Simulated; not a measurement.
**Nudged elastic band of Si₃₂C (part 2 of 3)**

The same run, continued: Si₃₂C (defect cell, 33 atoms in the cell); DFT PBE, scalar-relativistic, plane waves, PAW, no spin polarisation; cutoff 420 eV, 2×2×2 k-mesh, Gaussian smearing of 0.02 eV. The structure derives from a Materials Project entry. It belongs to a series of runs on one base structure; here: climbing-image band for the jump of C by 2.15 A.

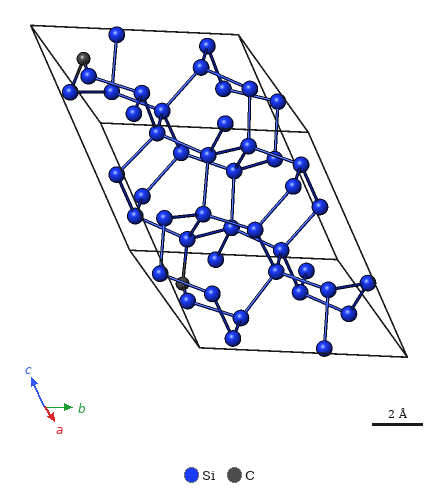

*The input geometry (ball-and-stick view of the cell of the calculation, seen at an oblique angle).*

**Output, continued**
```
--- Forces (eV/Å), atoms counted from 1 ---
  atom   1  Si    -0.00194848    -0.00200272    -0.00042123
  atom   2  Si    -0.00029804    -0.00292650     0.00167503
  atom   3  Si    -0.00493228    -0.00034837    -0.00049314
  atom   4  Si     0.00115541     0.00100421    -0.00636355
  atom   5  Si     0.00279518    -0.00288308    -0.00453554
  atom   6  Si     0.00206200    -0.00052550    -0.00218132
  atom   7  Si    -0.00143811    -0.00009635     0.00019762
  atom   8  Si    -0.00124319     0.00113903     0.00176435
  atom   9  Si    -0.00206804     0.00025493     0.00464283
  atom  10  Si    -0.00484052     0.00123205    -0.00450006
  atom  11  Si     0.02844261    -0.00658084    -0.02297459
  atom  12  Si     0.00464424     0.01226286     0.00421522
  atom  13  Si     0.00486018    -0.00373184     0.00087073
  atom  14  Si     0.00510853    -0.00213522    -0.00238521
  atom  15  Si    -0.00379222     0.00472662    -0.00020582
  atom  16  Si     0.03761865     0.02318926     0.00487814
  atom  17  Si    -0.02013005    -0.02212193     0.00286359
  atom  18  Si     0.00206073     0.00329526     0.00488780
  atom  19  Si    -0.00026005     0.00788519    -0.00332592
  atom  20  Si    -0.00017939     0.00423560    -0.00130369
  atom  21  Si    -0.00028117    -0.00338707    -0.00393787
  atom  22  Si    -0.01865707    -0.01114476     0.01875245
  atom  23  Si    -0.00169967    -0.00247837     0.00240958
  atom  24  Si    -0.00489519     0.00154999    -0.00667761
  atom  25  Si     0.00124292     0.00097775    -0.00167303
  atom  26  Si     0.00122663     0.00062045     0.00679386
  atom  27  Si     0.00062911     0.00406840     0.00824558
  atom  28  Si     0.00135536     0.00185033    -0.00004321
  atom  29  Si    -0.00098357    -0.00262944     0.00295669
  atom  30  Si     0.00002202    -0.00329492     0.00069716
  atom  31  Si     0.00092646    -0.00121088    -0.00068885
  atom  32  Si     0.00087893     0.00149444     0.00466088
  atom  33  C     -0.02737808    -0.00228780    -0.00880188
  max |Σ_I F_I| component: 3.83e-6 eV/Å
--- Band table (eV) ---
  k-point 0: bands = ["-5.9565", "-5.1646", "-5.0026", "-4.9104", "-4.3070", "-3.7567", "-3.6013", "-3.5180", "-3.4838", "-3.4612", "-3.1213", "-2.9992", "-2.5995", "-2.4836", "-2.3097", "-2.2852", "-1.8045", "-1.4499", "-1.1649", "-1.0827", "-0.6827", "-0.4486", "-0.2945", "-0.1785", "0.0340", "0.1221", "0.1647", "0.2132", "0.9406", "1.5276", "1.8294", "2.0246", "2.2418", "2.2819", "2.3799", "2.4685", "2.5320", "2.5745", "2.6978", "2.7800", "2.8369", "2.9563", "3.1041", "3.1321", "3.3416", "3.4103", "3.5382", "3.6762", "3.7495", "3.8559", "3.8878", "3.9207", "3.9877", "4.0450", "4.3259", "4.4274", "4.5015", "4.7243", "4.8042", "4.8335", "4.8857", "4.9420", "4.9732", "5.0861", "5.1565", "6.2587", "6.5250", "6.8289", "7.1802", "7.2460", "7.5313", "7.7543", "7.8313", "7.9177", "8.1262", "8.2226", "8.3793", "8.5925", "8.6771", "8.7087", "8.7191", "8.7655", "8.7752", "8.8934", "9.2149", "9.2464", "9.4477", "9.4975", "9.5505", "9.6164", "9.6897", "9.8334", "9.9207", "9.9881", "10.0249", "10.0577", "10.0947", "10.1544", "10.2768"]
  k-point 1: bands = ["-6.0587", "-5.2518", "-4.5588", "-4.4108", "-4.4027", "-4.2250", "-3.8761", "-3.7366", "-3.5647", "-3.2393", "-3.1005", "-2.9825", "-2.9748", "-2.5297", "-2.4114", "-2.3192", "-1.6143", "-1.3054", "-1.1287", "-0.6930", "-0.5057", "-0.3054", "-0.2839", "-0.1566", "0.0409", "0.2045", "0.3690", "0.9010", "1.2143", "1.4969", "1.5307", "1.6697", "1.8716", "2.0060", "2.1040", "2.1387", "2.1510", "2.3736", "2.5293", "2.6167", "2.8023", "2.9415", "2.9995", "3.0518", "3.0987", "3.1545", "3.4002", "3.6932", "3.8983", "3.9636", "4.1196", "4.1371", "4.1839", "4.2015", "4.2484", "4.4296", "4.5363", "4.5829", "4.6497", "4.7044", "4.7452", "4.9539", "4.9874", "5.8972", "5.9464", "6.3839", "6.6194", "7.2542", "7.4840", "7.6490", "7.7782", "7.8783", "7.9713", "8.0308", "8.2297", "8.3655", "8.4611", "8.5244", "8.6152", "8.6760", "8.6863", "8.7392", "8.7642", "9.0352", "9.0940", "9.2003", "9.2725", "9.4240", "9.4657", "9.6020", "9.6697", "9.7301", "9.8260", "9.8808", "9.9635", "10.0655", "10.1623", "10.2234", "10.3210"]
  k-point 2: bands = ["-6.0039", "-5.3144", "-4.7172", "-4.5845", "-4.3646", "-4.0711", "-3.7358", "-3.6230", "-3.5240", "-3.3815", "-3.2806", "-2.8959", "-2.8169", "-2.5805", "-2.1758", "-1.9626", "-1.5937", "-1.3965", "-1.1914", "-1.0569", "-0.8656", "-0.7280", "-0.2681", "-0.1393", "0.0491", "0.2287", "0.2792", "1.0100", "1.2543", "1.4730", "1.5578", "1.6295", "1.8594", "1.8929", "2.0730", "2.3671", "2.4354", "2.5116", "2.6574", "2.7642", "3.1558", "3.1813", "3.2596", "3.4294", "3.4869", "3.5184", "3.5660", "3.6784", "3.8196", "3.8732", "3.8891", "3.9412", "3.9894", "4.1111", "4.1297", "4.1422", "4.2124", "4.2761", "4.3165", "4.6299", "4.7461", "4.8031", "5.0620", "5.5054", "5.6658", "6.4496", "6.7413", "7.4752", "7.5130", "7.6632", "7.7585", "7.8578", "7.9509", "8.0587", "8.1611", "8.2638", "8.3678", "8.5251", "8.5894", "8.6366", "8.7518", "8.8493", "8.8963", "8.9727", "9.0215", "9.0903", "9.2111", "9.4427", "9.4707", "9.5238", "9.6090", "9.6385", "9.8269", "9.8551", "9.9858", "10.0701", "10.2230", "10.3057", "10.4470"]
  k-point 3: bands = ["-6.0205", "-5.2413", "-4.7344", "-4.5957", "-4.4382", "-3.9984", "-3.7798", "-3.7041", "-3.4483", "-3.4100", "-3.3123", "-2.9466", "-2.7890", "-2.3429", "-2.2197", "-2.0291", "-1.5226", "-1.4381", "-1.1030", "-1.0160", "-0.8954", "-0.7191", "-0.3951", "-0.1982", "-0.0484", "0.3036", "0.3178", "0.8335", "1.2119", "1.4869", "1.5438", "1.6029", "1.8947", "1.9196", "2.1072", "2.3469", "2.4532", "2.5369", "2.8582", "2.9840", "3.1348", "3.1756", "3.2363", "3.3181", "3.4226", "3.5355", "3.6931", "3.7740", "3.8192", "3.8696", "3.8944", "3.9429", "3.9578", "4.0311", "4.0747", "4.1393", "4.2110", "4.2600", "4.3579", "4.6682", "4.7019", "4.7858", "4.9267", "5.4875", "5.6211", "6.6435", "6.8555", "7.2167", "7.4594", "7.6337", "7.6956", "7.8008", "7.9372", "8.0029", "8.1576", "8.2058", "8.3755", "8.4567", "8.6040", "8.8088", "8.8574", "8.8730", "8.8903", "9.0059", "9.0280", "9.1118", "9.1665", "9.3650", "9.3934", "9.4520", "9.6332", "9.6892", "9.8501", "9.8768", "9.9405", "10.0748", "10.2000", "10.3977", "10.4383"]
this run last wrote the band of iteration 9 to [file]
--- NEB band (5 images, 9 band iterations, 208 SCF iterations) ---
  forward barrier  = 1.101456 eV
  backward barrier = 1.101456 eV
  lagrangian_above_aufbau_ev (what the smearing adds, to first order; not taken off the barriers): saddle image -0.000002 eV, end points -0.000000 and -0.000000 eV
  climbing image's point = of an order that was not read
  energies are F+E_penalty+E_count in eV, relative to image 0
  image     s (Å)  Δ vs image 0  max|band force component| (eV/Å)
      0    0.0000      0.000000                                 —
      1    0.8758      0.777034                          1.997e-2
  *   2    1.7516      1.101456                          3.554e-2
      3    2.5478      0.620096                          1.898e-2
      4    3.3440     -0.000000                                 —
  climbing-image geometry (image 2):
  cell:  # Å, volume = 654.0801 Å³
    - [-5.7769209609, 3.3353068718, 6.3650226989]
    - [5.7769209609, -3.3353068718, 6.3650226989]
    - [3.8512806405, 6.6706137437, -6.3650226989]
  atoms:
    - { symbol: Si, position: [0.24083062683569678, 0.07322371438906955, 0.2509067046031309] }
    - { symbol: Si, position: [0.7459790936156144, 0.5810992809486916, 0.255509630188176] }
    - { symbol: Si, position: [0.11446028304353788, 0.44813881474617684, 0.5011724278093979] }
    - { symbol: Si, position: [0.6118759568264796, 0.9477317803244201, 0.4991217563468171] }
    - { symbol: Si, position: [0.49044162159459526, 0.32014040205963445, 0.755170646783236] }
    - { symbol: Si, position: [0.9695257140182352, 0.8115917825209287, 0.7403288959126136] }
    - { symbol: Si, position: [0.8737986605550726, 0.19875981835683387, 0.0017883253828560042] }
    - { symbol: Si, position: [0.3645383644167165, 0.6990860586476928, 1.0007189429087882] }
    - { symbol: Si, position: [0.32368223593292167, 0.49256322214437864, 0.25037229095115177] }
    - { symbol: Si, position: [0.8351435101885977, 0.9888887472117176, 0.2579666133014102] }
    - { symbol: Si, position: [0.19737633476992225, 0.8585014898602749, 0.490459529786464] }
    - { symbol: Si, position: [0.6930489634161188, 0.3678649876249923, 0.503460754483608] }
    - { symbol: Si, position: [0.5699286636487907, 0.7394972777564567, 0.7524723916602496] }
    - { symbol: Si, position: [0.05880693050659824, 0.24687218202299815, 0.7395136431023969] }
    - { symbol: Si, position: [0.9490290666886041, 0.6136681033103291, 0.9947381258597701] }
    - { symbol: Si, position: [0.510057815366787, 0.13777700937438017, 0.05396583515253686] }
    - { symbol: Si, position: [0.42745757707599785, 0.26750720814925766, 0.260078366233508] }
    - { symbol: Si, position: [0.9318936932745452, 0.756293735680664, 0.2452547004747371] }
    - { symbol: Si, position: [0.30105085531899073, 0.6339027068952192, 0.5011900829028046] }
    - { symbol: Si, position: [0.7904318797319637, 0.1360919334184011, 0.4928095704985074] }
    - { symbol: Si, position: [0.6750055512890796, 0.5101511369572863, 0.7535473777485964] }
    - { symbol: Si, position: [0.11046734678456754, -0.014319859966159643, 0.6926086079997753] }
    - { symbol: Si, position: [0.054968021155396896, 0.38561180447496346, -0.0015376290064805231] }
    - { symbol: Si, position: [0.5665685808143158, 0.8796545624040157, 1.011815338704051] }
    - { symbol: Si, position: [0.5107123484846051, 0.6776240058736687, 0.24985788012918358] }
    - { symbol: Si, position: [0.013201723676236163, 0.17791562029043417, 0.25197227115417903] }
    - { symbol: Si, position: [0.384546337293829, 0.05295782198815655, 0.5009512564635218] }
    - { symbol: Si, position: [0.8796230253834914, 0.5450576129430567, 0.49594782511933444] }
    - { symbol: Si, position: [0.7508177164092812, 0.9266943964259349, 0.7491978748572791] }
    - { symbol: Si, position: [0.2610198343463085, 0.4269010889128784, 0.7503879875725605] }
    - { symbol: Si, position: [0.13540994390768815, 0.8055233794410512, 0.996799601872205] }
    - { symbol: Si, position: [0.6555284300289802, 0.3137570024380395, 0.01163444340038347] }
    - { symbol: C, position: [0.31527329360043144, 0.05577117237415552, -0.135182070356751] }
```

**The last band as extended XYZ (Å, eV, eV/Å)**
```
33
Lattice="-5.7769 3.3353 6.3650 5.7769 -3.3353 6.3650 3.8513 6.6706 -6.3650" Properties=species:S:1:pos:R:3:forces:R:3 image=0 energy=-20592.95970
Si    0.0326    2.2710    0.3115   -0.0006   0.0011   0.0000
Si   -0.0019    2.2448    6.7985    0.0010  -0.0020  -0.0004
Si    3.8564    2.2363    0.3969    0.0002   0.0004   0.0007
Si    3.8428    2.2125    6.7621    0.0004  -0.0007   0.0013
Si    1.9068    5.5530    0.4313    0.0018  -0.0010   0.0013
Si    1.9012    5.5068    6.6749   -0.0004  -0.0007   0.0009
Si   -3.9644    2.2888    6.9020   -0.0002   0.0011  -0.0010
Si    5.7798    5.5568    0.3922    0.0004   0.0004  -0.0002
Si    2.0770    1.1072    3.6063    0.0010   0.0012   0.0003
Si    1.8952    1.1875    9.9599    0.0008  -0.0012   0.0000
Si    5.9508    1.2954    3.5473   -0.0023  -0.0009   0.0002
Si   -0.0744    4.2021    3.5472    0.0013   0.0026  -0.0006
Si    3.7713    4.4347    3.5946   -0.0015   0.0002  -0.0002
Si    3.9301    4.3185   -2.7595   -0.0003   0.0001   0.0001
Si    1.9503    7.7672    3.6005   -0.0015  -0.0016  -0.0006
Si   -2.3377    1.3579    3.9358    0.0025  -0.0064  -0.0038
Si    0.1228    1.9436    2.6411    0.0003   0.0005  -0.0024
Si    0.0133    2.3370    9.1763   -0.0010  -0.0001   0.0002
Si    3.9561    2.2442    2.7695   -0.0010   0.0002   0.0011
Si   -1.8920    5.4577    2.7697    0.0003  -0.0008   0.0004
Si    1.8338    5.4890    2.8100   -0.0007  -0.0012   0.0010
Si    2.2256    5.5885   -3.7256   -0.0008  -0.0007  -0.0013
Si    1.9422   -1.1215    2.8850    0.0000  -0.0011   0.0012
Si    5.5594    5.6845    2.7528    0.0012   0.0014   0.0006
Si    1.9111    1.1154    5.9696   -0.0005   0.0003   0.0001
Si    1.9364    1.1218   -0.4022    0.0012   0.0003  -0.0002
Si    0.0055    4.4946   -0.4532   -0.0003   0.0001   0.0003
Si   -0.0382    4.4192    5.9112   -0.0003   0.0006  -0.0012
Si    3.8482    4.4322    5.9624    0.0004  -0.0010  -0.0017
Si    3.8404    4.4579   -0.3961   -0.0005   0.0007   0.0011
Si    7.7235    4.4352   -0.3795    0.0012   0.0000  -0.0006
Si   -2.0401    1.1812    6.2169    0.0007  -0.0003  -0.0021
C    -1.0607    0.6091    3.0057   -0.0029   0.0086   0.0056
33
Lattice="-5.7769 3.3353 6.3650 5.7769 -3.3353 6.3650 3.8513 6.6706 -6.3650" Properties=species:S:1:pos:R:3:forces:R:3 image=1 energy=-20592.18266
Si   -0.0048    2.2283    0.3832   -0.0246  -0.0267  -0.0375
Si    0.0371    2.2598    6.8276   -0.0096  -0.0109   0.0087
Si    3.8667    2.2363    0.3915   -0.0042  -0.0076  -0.0053
Si    3.8681    2.2185    6.7599   -0.0087  -0.0019   0.0095
Si    1.9315    5.5835    0.3755   -0.0015  -0.0587   0.0358
Si    1.9361    5.4622    6.6420   -0.0198  -0.0243   0.0276
Si   -3.9040    2.2797    6.8481   -0.0411   0.0113   0.0572
Si    5.7958    5.5648    0.3944   -0.0014  -0.0102  -0.0157
Si    1.9550    1.1025    3.6123    0.0009  -0.0235   0.0165
Si    1.8820    1.2276    9.9708   -0.0226   0.0178  -0.0022
Si    5.7675    1.1376    3.5857    0.0908   0.1050  -0.0323
Si    0.0118    4.2925    3.5356   -0.1083  -0.2974  -0.0255
Si    3.8648    4.4568    3.5582   -0.0443  -0.0140   0.0195
Si    3.9370    4.3097   -2.7691   -0.0140  -0.0095  -0.0196
Si    1.9093    7.7594    3.6114    0.0058  -0.0113  -0.0125
Si   -2.1168    1.6608    3.9145   -0.3351   0.1023   0.2522
Si   -0.0598    1.9475    2.7279   -0.2661  -0.6255  -0.0874
Si   -0.0470    2.2705    9.1884    0.0201   0.0713   0.0052
Si    3.8593    2.2403    2.7655   -0.0088  -0.0023   0.0004
Si   -1.8689    5.4585    2.7685    0.0082  -0.0361   0.0096
Si    1.9267    5.5367    2.7650   -0.0603  -0.0916   0.0270
Si    2.0259    5.2692   -3.7450    0.1231   0.3866   0.0812
Si    1.9229   -1.1151    2.8371    0.0166  -0.0222   0.0360
Si    5.6429    5.7437    2.7494   -0.1260   0.0512  -0.0349
Si    1.9334    1.1189    5.9787   -0.0083  -0.0018   0.0022
Si    1.9311    1.1354   -0.3857   -0.0027  -0.0111  -0.0028
Si    0.0130    4.4549   -0.4029   -0.0212  -0.0067   0.0000
Si   -0.0229    4.4159    5.9016   -0.0195  -0.0346  -0.0275
Si    3.8998    4.4240    5.9221   -0.0246   0.0032   0.0168
Si    3.8576    4.4594   -0.4030   -0.0052  -0.0086  -0.0150
Si    7.7150    4.4061   -0.3664   -0.0092  -0.0346  -0.0253
Si   -1.9459    1.2113    6.1720   -0.0491  -0.0320   0.1318
C    -1.4712    0.3229    3.0042    0.9708   0.6544  -0.3936
```

A run of the PBE path search behind this (33 atoms in its input) needed 3.1 min on 4 threads of Intel Xeon Platinum 8488C (Sapphire Rapids), with a peak memory of 2.2 GiB. Command: `dft run input.yaml --threads 4 --pin off --max-ram 8192MiB --backend cpu --events-out ev --progress --plain --runs-dir out`. The host was shared, so the time is rough. The program was a development build.
